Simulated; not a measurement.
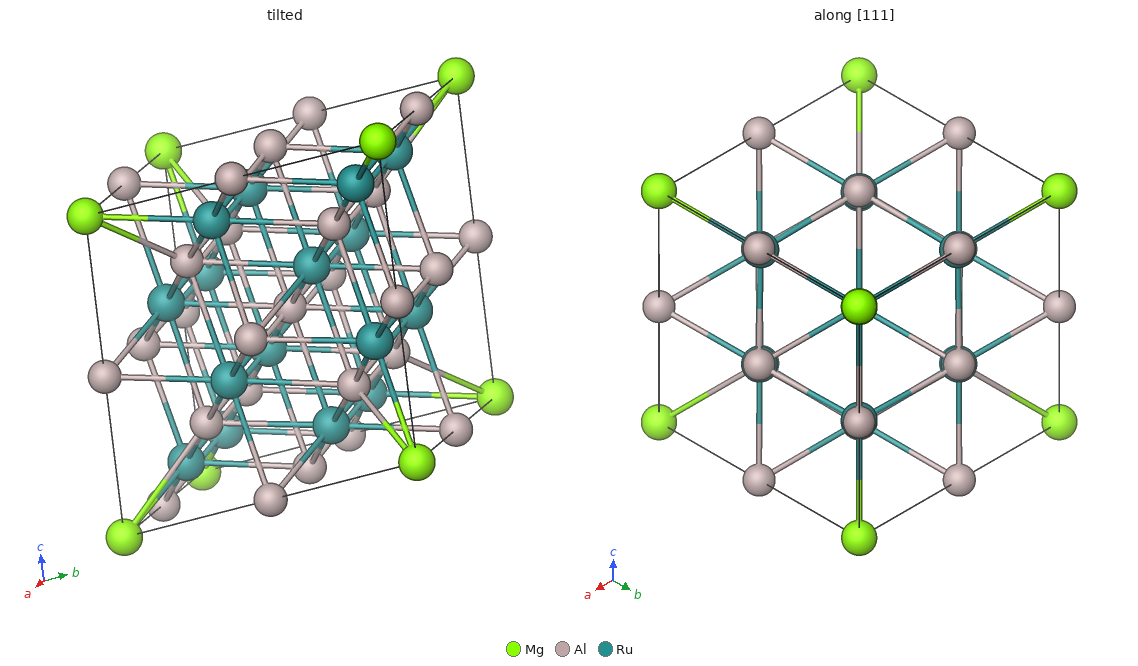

We look at a ball-and-stick model of the crystal slightly off an axis and along [111]. One simulation cell is outlined, and atoms on its boundary appear in each equivalent place. Cell: a = 8.497 Å, b = 8.497 Å, c = 8.497 Å, α = 60.00°, β = 60.00°, γ = 60.00°.

Caption:

- The solid is MgAl15Ru16.
- Space group Fm-3m (No. 225), lattice face-centred cubic.
- Atoms per cell: 32 (1 Mg, 15 Al, 16 Ru).
- Neighbours within bonding distance: Mg 14, Al 8 to 9 (mean 8.4) and Ru 8. Not all metal-metal contacts are counted.

The structure was taken from a structure listed in the Materials Project, repeated into a supercell with a point defect put in. The atoms were relaxed in a fixed cell with the program, DFT PBE, scalar-relativistic, plane waves, PAW.

The PBE relaxation behind this (32 atoms in its input) needed 29 s of wall time on 4 threads of Intel Xeon 6975P-C (Granite Rapids), with a peak memory of 2 GiB. The host was shared, and the program was a development build.
